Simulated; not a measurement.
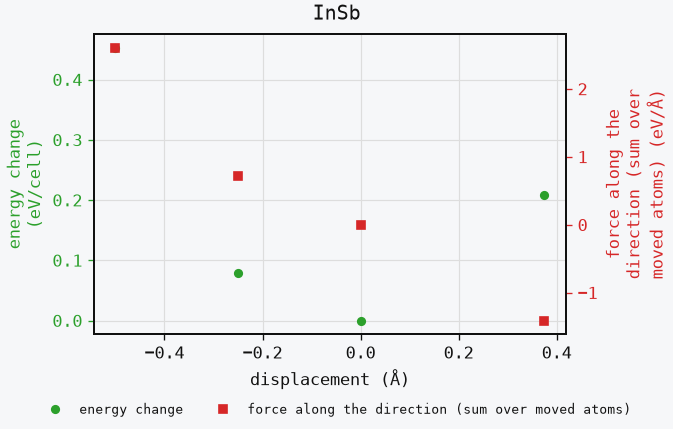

The plot gives the computed energy change and force along the direction (sum over moved atoms) against displacement for InSb, space group Fm-3m (No. 225).

Structure:
```yaml
crystal:
  lattice:
    - [0.00000, 3.04560, 3.04560]
    - [3.04560, 0.00000, 3.04560]
    - [3.04560, 3.04560, 0.00000]
  atoms:
    - { symbol: In, position: [0.00000, 0.00000, 0.00000] }
    - { symbol: Sb, position: [0.50000, 0.50000, 0.50000] }
```

Method: all atoms of one element of a crystal moved along a line, all else fixed, by plane-wave density functional theory with PAW datasets, free energies less that of the undisturbed cell; scalar-relativistic. Level: r2SCAN, no spin polarisation.

- wave cutoff: 500 eV
- k mesh: 18×18×18
- occupations: Gaussian
- smearing width: 0.15 eV
- k shift: (0, 0, 0) (mesh steps)
- start: relaxed
- moved element: In
- direction: (0, 0, −1) (Cartesian unit vector)

Question: Is the given structure stable along this path?

Answer: Yes: the energy rises on both sides of the starting structure, which is therefore a minimum along this path.

Question: Read off the course of the force along the direction (sum over moved atoms).

Answer: It falls from 2.60 eV/Å at displacement −0.500 Å to −1.41 eV/Å at 0.375 Å, and changes sign near 0.00 Å.

Run times: 4 of the runs behind this (r2SCAN single point; inputs of 2 atoms) needed 23 s to 2.2 min of wall time each, on one thread of Arm Neoverse V2. Launch command: `dft run input.yaml --threads 1 --pin off --max-ram 2560MiB --backend cpu --events-out ev --progress --plain --runs-dir out`. The hosts were shared, and the program was a development build.
